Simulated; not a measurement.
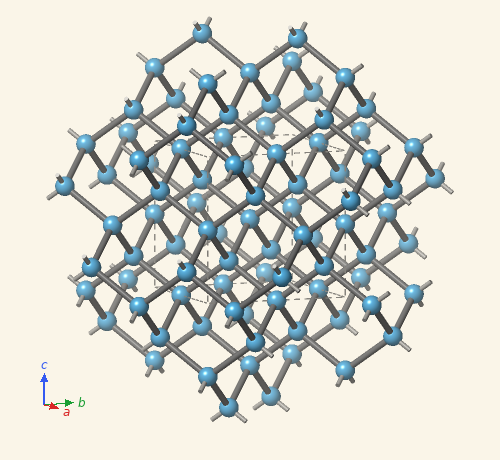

A cut-out of a periodic net derived from a crystal structure. Nodes are coloured by topological kind. Short stubs are edges that leave the cut-out.

Q: What net is this?

A: A uninodal 4-connected, three-periodic net. It is the dia net, known from diamond, zinc blende and cristobalite.

Q: Give point symbol and coordination sequence.

A: 6⁶, sequence 4, 12, 24, 42, 64.

The net was derived as follows. NaTl (space group Fd-3m, No. 227): the geometry relaxed with DFT PBE, scalar-relativistic, plane waves, PAW. Bonds are taken as Tl–Tl below 3.7 Å; Na is left out of the net, as the electropositive filling of the structure. Atoms with one bond or none are removed and atoms with two bonds are replaced by edges, until no such atom is left. Tl is a 4-connected node.

The PBE cell relaxation behind this (4 atoms in its input) took 12 s on one thread of Arm Neoverse V2. The host was shared with other jobs. The program was a development build.
